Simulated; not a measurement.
Consider Sn.

```yaml
crystal:
  lattice:
    - [0.00000, 0.00000, -3.56562]
    - [0.00000, 3.65358, 0.00000]
    - [3.84717, 0.00000, 0.00000]
  atoms:
    - { symbol: Sn, position: [0.00000, 0.00000, 0.00000] }
    - { symbol: Sn, position: [0.50000, 0.50000, 0.50000] }
```

Space group Immm; a cell that goes back to a database of computed crystals (as listed there, or changed since), not necessarily the ambient phase.

All numbers below come from an electronic-structure code, DFT PBEsol+D3(BJ), scalar-relativistic, plane waves, PAW.

Predict the valence pseudo-density and electron localisation function between the atoms.

Answer. Sn–Sn (3.20 Å): ρ is about 0.18 e/Å³ halfway; the ELF is about 0.40 at the midpoint.

Does the calculation make it a metal, or give it a gap?

Answer. It is gapless in this calculation (a metal or semimetal).

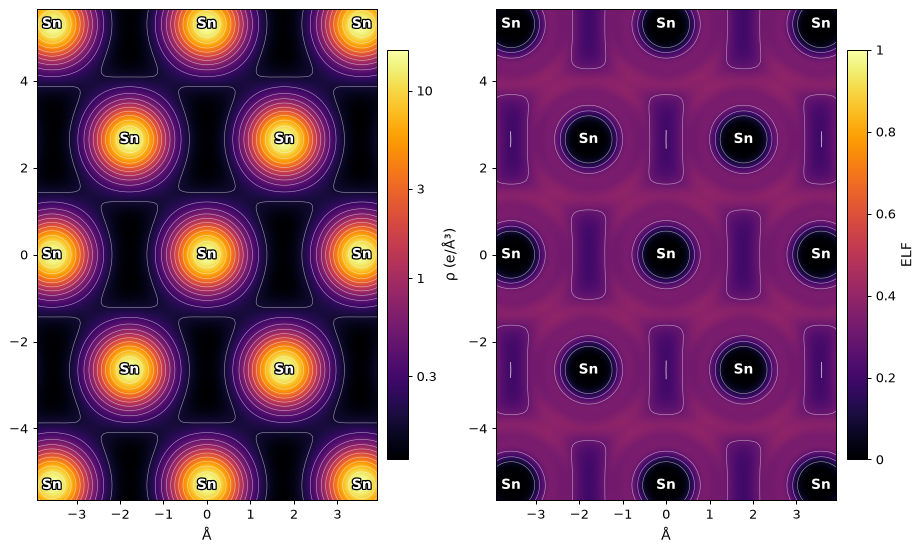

Computed valence pseudo-density and electron localisation function on the (011̄) plane of the conventional cell, in this order. 

Core electrons are frozen (PAW), and the valence fields are smoothed inside the atomic spheres.

Timing: the PBEsol+D3(BJ) single point behind this took 57 s of wall time on one thread of Arm Neoverse V1, with a peak memory of 0.89 GiB. The command was `dft run input.yaml --threads 1 --pin off --max-ram 2560MiB --backend cpu --events-out ev --progress --plain --runs-dir out`. The host was shared, and the program was a development build.
